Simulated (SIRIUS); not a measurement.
System: LaSe (space group Fm-3m).

How it was computed, with SIRIUS 7.12.0: all-electron LAPW DFT, no spin polarisation; energies at scaled volumes of the given cell, shape and fractions fixed, counted from the fit's minimum, third-order Birch-Murnaghan fit. All runs: no spin polarisation.

- k mesh: 8×8×8
- occupations: Fermi–Dirac
- smearing width: 0.05 eV
- potentials: all electron FP LAPW

What does the calculation give for the energy against volume, with one curve for each functional? The cases: RPBE; PBEsol; PBE.

The fitted equilibrium volumes, smallest first, are PBEsol 27.290, PBE 28.485, RPBE 29.233 Å³/atom. The fitted bulk moduli, smallest first, are RPBE 62.6, PBE 68.5, PBEsol 77.2 GPa.

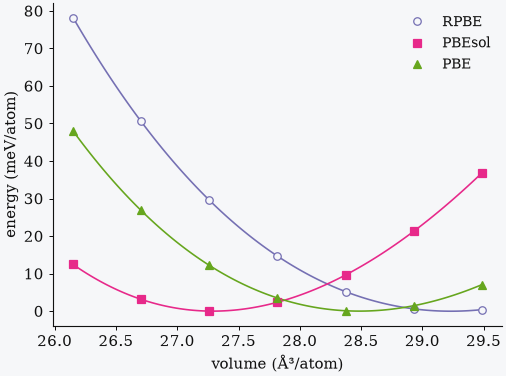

Time and hardware: 3 timed runs behind this (inputs of 2 atoms) took 10 to 16 min of wall time each, on one thread of Arm Neoverse N1 or Arm Neoverse V1. The hosts were shared with other jobs.
